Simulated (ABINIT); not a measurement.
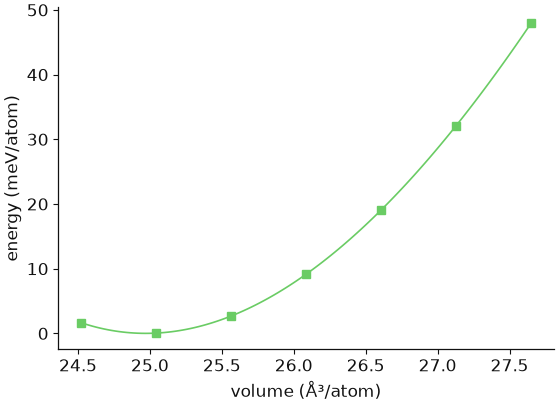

The plot gives the computed energy against volume.

Calculation (ABINIT 10.8.3): plane-wave DFT, no spin polarisation; energies at scaled volumes of the given cell, shape and fractions fixed, counted from the fit's minimum, third-order Birch-Murnaghan fit. Level: LDA.

For which of these solids was it computed?
A. BAs, F-43m (No. 216)
B. PbS, Fm-3m (No. 225)
C. C, Fd-3m (No. 227)

Answer. B, PbS: energy from 0.08 meV/atom to 47.99 meV/atom, V0 24.97 Å³/atom, B0 63.3 GPa. The others give: BAs, energy from 0.20 meV/atom to 48.68 meV/atom, V0 13.16 Å³/atom, B0 145 GPa; C, energy from 0.47 meV/atom to 57.56 meV/atom, V0 5.515 Å³/atom, B0 471 GPa.

For BAs, limits of the calculation: pressures at fixed basis lie under the slope of the energies; the cutoff is too low for a sound stress, which is left out.

For C, limits of the calculation: pressures at fixed basis lie under the slope of the energies; the cutoff is too low for a sound stress, which is left out.

For PbS, limits of the calculation: pressures at fixed basis lie under the slope of the energies; spin-orbit coupling left out, heavy elements; the cutoff is too low for a sound stress, which is left out.

Timing: 3 timed runs behind this (LDA equation of state; inputs of 2 atoms) took 58 s to 2.2 min of wall time each, on one thread of Arm Neoverse V1. Launch command: `abinit run.abi > log 2>&1`. The hosts were shared with other jobs.
